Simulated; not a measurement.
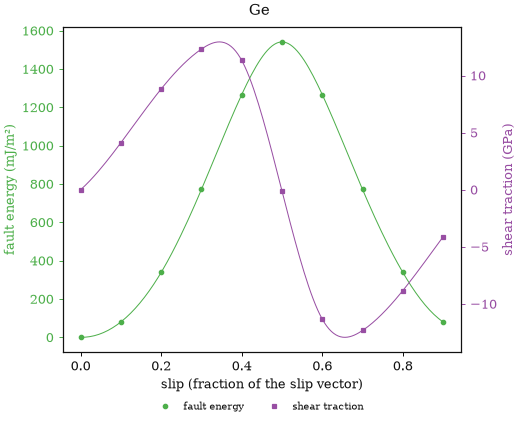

Plotted: fault energy and shear traction against slip for Ge, space group P6_3/mmc (No. 194).

Cell as given: a = 4.003 Å, b = 4.003 Å, c = 13.153 Å, α = 90.00°, β = 90.00°, γ = 60.00°; 8 atoms.

Calculation: rigid slide of a crystal across a plane by tilting cell vector c, one fault a cell, unrelaxed, by plane-wave density functional theory with PAW datasets, free energies less that of the undisturbed cell; scalar-relativistic. Level: r2SCAN, no spin polarisation.

wave cutoff 500 eV; k mesh 10×10×3; occupations Gaussian; smearing width 0.03 eV; k shift (0, 0, 0) (mesh steps); start relaxed; height of the cut 0 (fraction of cell vector c); slip vector (1, 0) (multiples of cell vectors a and b).

The points at slip 0.6, 0.7, 0.8 and 0.9 follow from computed ones by symmetry.

Tabulate the plotted points.

| slip (fraction of the slip vector) | fault energy (mJ/m²) | shear traction (GPa) |
| --- | --- | --- |
| 0.0 | 0.0 | 0.00 |
| 0.1 | 80.4 | 4.12 |
| 0.2 | 338.8 | 8.83 |
| 0.3 | 771.6 | 12.32 |
| 0.4 | 1266.6 | 11.33 |
| 0.5 | 1541.5 | −0.11 |
| 0.6 | 1266.6 | −11.33 |
| 0.7 | 771.6 | −12.32 |
| 0.8 | 338.8 | −8.83 |
| 0.9 | 80.4 | −4.12 |

Keep in mind: narrow smearing for a metal; odd k mesh can miss points on the zone edge.

Run times: 6 of the runs behind this (r2SCAN single point; inputs of 8 atoms) needed 18 to 91 s of wall time each (median 41 s), on 2 threads of virtual AMD Turin (Zen 5). Launch command: `dft run input.yaml --threads 2 --pin off --max-ram 5120MiB --backend cpu --events-out ev --progress --plain --runs-dir out`. The hosts were shared, and the program was a development build.
